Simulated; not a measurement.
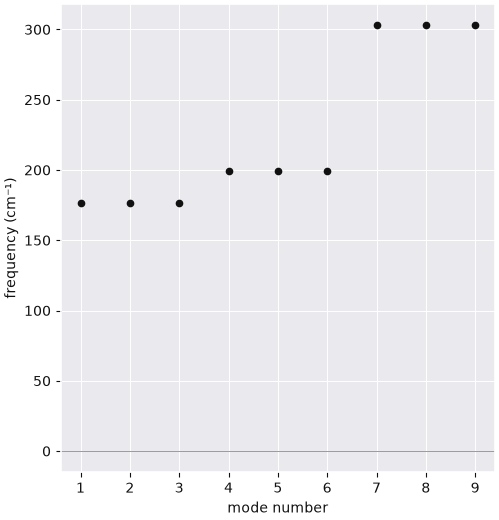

The figure shows the zone-centre optical phonon frequencies (the three acoustic modes are left out) for Ni₃Ge, space group Pm-3m (No. 221).

The given structure:
```
CELL_PARAMETERS angstrom
3.51627 0.00000 0.00000
0.00000 3.51627 0.00000
0.00000 0.00000 3.51627
ATOMIC_POSITIONS crystal
Ni 0.50000 0.00000 0.50000
Ni 0.00000 0.50000 0.50000
Ni 0.50000 0.50000 0.00000
Ge 0.00000 0.00000 0.00000
```

Calculation: harmonic phonon frequencies at the zone centre with atoms at rest in the given cell, without the long-range term of polar modes, the three translations left out, imaginary frequencies are negative; plane waves with PAW datasets, Γ-centred k mesh. Level: PBEsol, no spin polarisation.

| setting | value |
| --- | --- |
| wave cutoff | 420 eV |
| k mesh | 12×12×12 |
| occupations | Fermi–Dirac |
| smearing width | 0.15 eV |
| pressure | 2 GPa |
| phonon method | linear response |

This calculation gives: highest mode 302.9 cm⁻¹ and lowest optical mode 176.6 cm⁻¹.

Now the cell is expanded by 2.9 % in volume, to 11.19 Å³/atom. How do these quantities change?

The highest mode falls from 302.9 to 283.9 cm⁻¹ (−6.3 %) and the lowest optical mode falls from 176.6 to 164.8 cm⁻¹ (−6.7 %). The shift of the highest mode amounts to a Grüneisen parameter of 2.24.

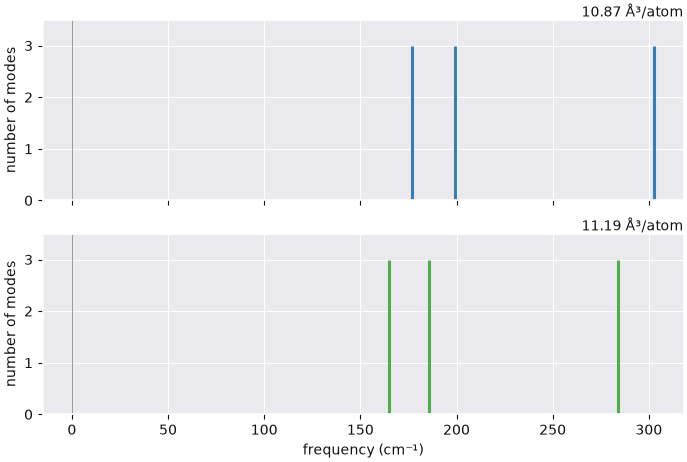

The two results together.

For both, limits of the calculation: metal sensitive to the k mesh; no spin polarisation, a magnetic state may lie lower.

Two timed runs behind this (PBEsol phonon) needed 2.6 min of wall time each, on 2 threads of Arm Neoverse V1. Launch command: `dft run input.yaml --threads 2 --pin off --max-ram 6144MiB --backend cpu --events-out ev --progress --plain --runs-dir out`. The hosts were shared with other jobs. The program was a development build.
